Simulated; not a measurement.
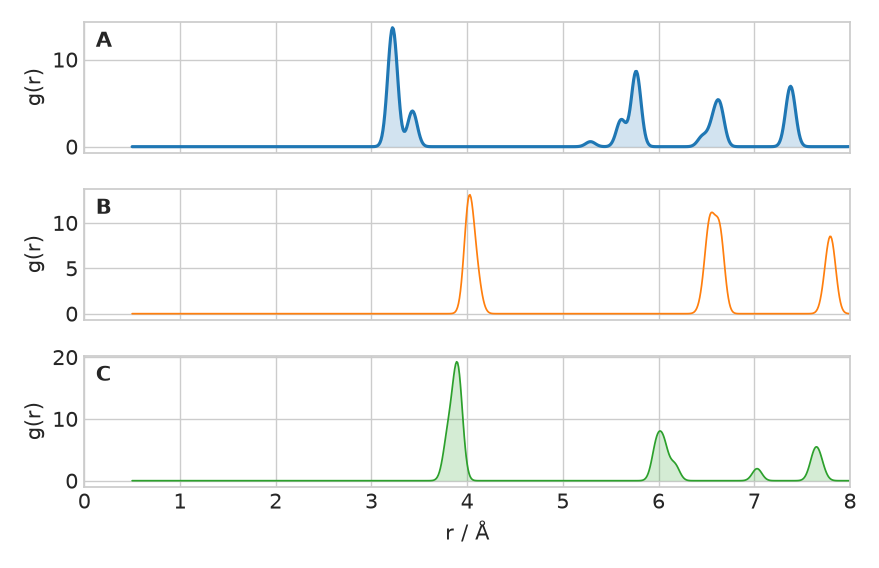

Partial pair correlation functions g(r) computed from the static structure of BaMg2, each distance broadened by a Gaussian of σ = 0.05 Å. It is based on the input geometry of an electronic-structure calculation (not necessarily at equilibrium).

```cif
data_structure
_symmetry_space_group_name_H-M 'P 1'
_symmetry_Int_Tables_number 1
_cell_length_a 6.6447
_cell_length_b 6.6447
_cell_length_c 10.5821
_cell_angle_alpha 90.000
_cell_angle_beta 90.000
_cell_angle_gamma 120.000
_cell_volume 404.63
loop_
_atom_site_label
_atom_site_type_symbol
_atom_site_fract_x
_atom_site_fract_y
_atom_site_fract_z
_atom_site_occupancy
Ba1 Ba 0.33333 0.66667 0.44384 1
Ba2 Ba 0.66667 0.33333 0.94384 1
Ba3 Ba 0.66667 0.33333 0.55616 1
Ba4 Ba 0.33333 0.66667 0.05616 1
Mg1 Mg 0.16107 0.32215 0.75000 1
Mg2 Mg 0.83893 0.16107 0.25000 1
Mg3 Mg 0.32215 0.16107 0.25000 1
Mg4 Mg 0.67785 0.83893 0.75000 1
Mg5 Mg 0.00000 0.00000 0.00000 1
Mg6 Mg 0.00000 0.00000 0.50000 1
Mg7 Mg 0.83893 0.67785 0.25000 1
Mg8 Mg 0.16107 0.83893 0.75000 1
```

Q: Assign each lettered curve to its atom pair.

A: panel A is Mg–Mg (first distance 3.21–3.23 Å); panel B is Ba–Ba (first distance 4.02 Å); panel C is Ba–Mg (first distance 3.80 Å).

Q: Tabulate the first and second shells, merging distances less than 0.12 Å apart and averaging over sites.

A:
```csv
pair,first shell (Å),neighbours in it,second shell (Å),neighbours in the second
Mg–Mg,3.21–3.23,4.5 Mg per Mg,3.43,1.5
Ba–Ba,4.02–4.10,4 Ba per Ba,6.48–6.64,13
Ba–Mg,3.80–3.91,12 Mg per Ba,5.98–6.17,15
```

The PBE dynamics run behind this (12 atoms in its input) needed 28 min of wall time on one thread of Arm Neoverse V1, with a peak memory of 0.61 GiB. Command: `dft run input.yaml --threads 1 --pin off --max-ram 3072MiB --backend cpu --events-out ev --progress --plain --runs-dir out`. The host was shared, so the time is rough. The program was a development build.
